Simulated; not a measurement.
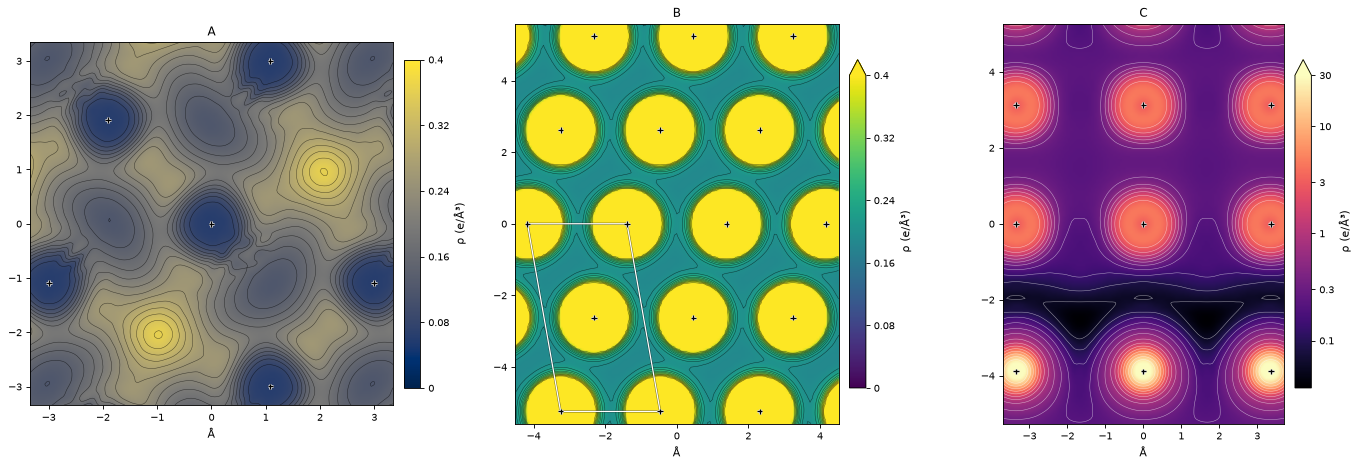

The valence charge density (pseudo) of 3 systems, each on a plane through atoms (crosses mark nuclei in the plane).

Method: DFT PBEsol, scalar-relativistic, plane waves, PAW.

System 1: Al₂Cu, the (101̄) plane of the conventional cell. Space group C2/c; not relaxed (largest force 0.6 eV/Å); computed without spin polarisation.

```
CELL_PARAMETERS angstrom
0.00000 -5.99310 -4.82785
5.99310 0.00000 0.00000
0.00000 0.00000 4.82785
ATOMIC_POSITIONS crystal
Al 0.84068 0.65932 0.83211
Al 0.34068 0.15932 0.83211
Al 0.84068 0.34068 0.33211
Al 0.34068 0.84068 0.33211
Al 0.65932 0.84068 0.16789
Al 0.15932 0.34068 0.16789
Al 0.65932 0.15932 0.66789
Al 0.15932 0.65932 0.66789
Cu 0.50000 0.52002 0.75000
Cu 0.00000 0.02002 0.75000
Cu 0.50000 0.47998 0.25000
Cu 0.00000 0.97998 0.25000
```

System 2: Ti, the (101̄) plane of the calculation cell. Space group Im-3m; computed without spin polarisation.

System 3: Ta₂Se, the (010) plane of the conventional cell. Space group P4/nmm.

```xyz
6
Lattice="3.3576 0.0000 0.0000 0.0000 3.3576 0.0000 0.0000 0.0000 9.8479" Properties=species:S:1:pos:R:3 pbc="T T T"
Ta    1.6788    0.0000    7.4701
Ta    0.0000    1.6788    2.3778
Ta    1.6788    0.0000    0.7502
Ta    0.0000    1.6788    9.0977
Se    1.6788    0.0000    3.5807
Se    0.0000    1.6788    6.2672
```

### Which map belongs to which system?

Panel A is system 1, Al₂Cu: the plane holds Al. Al–Al (2.70 Å): ρ at the midpoint is about 0.25 e/Å³. Panel B is system 2, Ti: the plane holds Ti. Ti–Ti (2.78 Å): the density is about 0.2 e/Å³ at the midpoint. Panel C is system 3, Ta₂Se: the plane holds Ta and Se.

Cost: 3 timed runs behind this (PBEsol single point; inputs of 2 to 6 atoms) took 6.8 to 75 s of wall time each, on 1 to 2 threads of Arm Neoverse V1 or Arm Neoverse V2. Launch command of the longest: `dft run input.yaml --threads 2 --pin off --max-ram 5120MiB --backend cpu --events-out ev --progress --plain --runs-dir out`. The hosts were shared, so the times are rough. The program was a development build.
